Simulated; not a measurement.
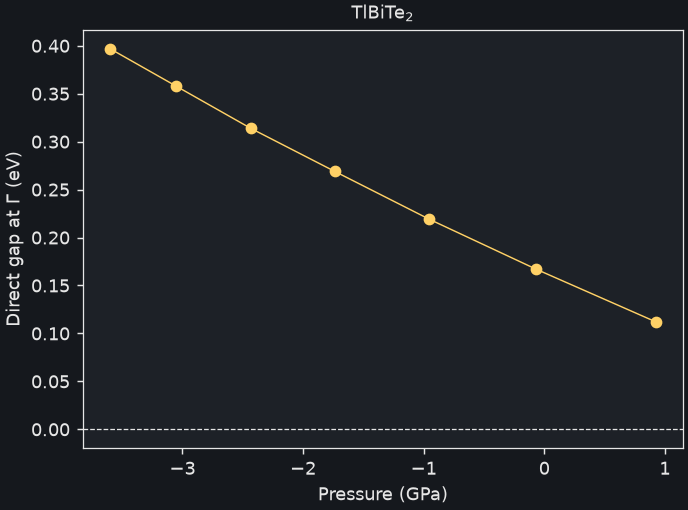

Direct gap at Γ.

System: TlBiTe₂, space group R-3m, 4 atoms in the primitive cell. The cell is scaled at fixed shape and fractional positions. At 34.19 Å³/atom, a = 4.527 Å, c = 23.118 Å (hexagonal axes). PBEsol, all-electron LAPW, no spin polarisation, no spin-orbit coupling, 7×7×7 k mesh, Fermi-Dirac smearing of 0.05 eV.

How does this gap move from −3.6 GPa to 0.9 GPa?

Answer. Γ falls by 0.29 eV.

What is the pressure coefficient?

Answer. A straight line through the points has a slope of −63 at Γ (meV per GPa).

The values:
| pressure | Γ (eV) | volume (Å³/atom) |
| --- | --- | --- |
| −3.6 GPa | 0.40 | 36.24 |
| −3.1 GPa | 0.36 | 35.55 |
| −2.4 GPa | 0.31 | 34.87 |
| −1.7 GPa | 0.27 | 34.19 |
| −1.0 GPa | 0.22 | 33.50 |
| −0.1 GPa | 0.17 | 32.82 |
| 0.9 GPa | 0.11 | 32.13 |

The cell's inner coordinates are idealised or old. Spin-orbit coupling is left out, which matters for Bi, Tl and Te and can close so small a gap. With spin-orbit coupling the bands at Γ invert, which makes this a topological insulator. A mesh with an odd division misses points of the zone boundary, where a smaller gap can lie.

Run times: 7 timed runs behind this (PBEsol single point; inputs of 4 atoms) needed 30 to 38 s of wall time each (median 32 s), on 2 threads of Intel Xeon Platinum 8259CL (Skylake/Cascade Lake). The hosts were shared with other jobs. The program was a development build.
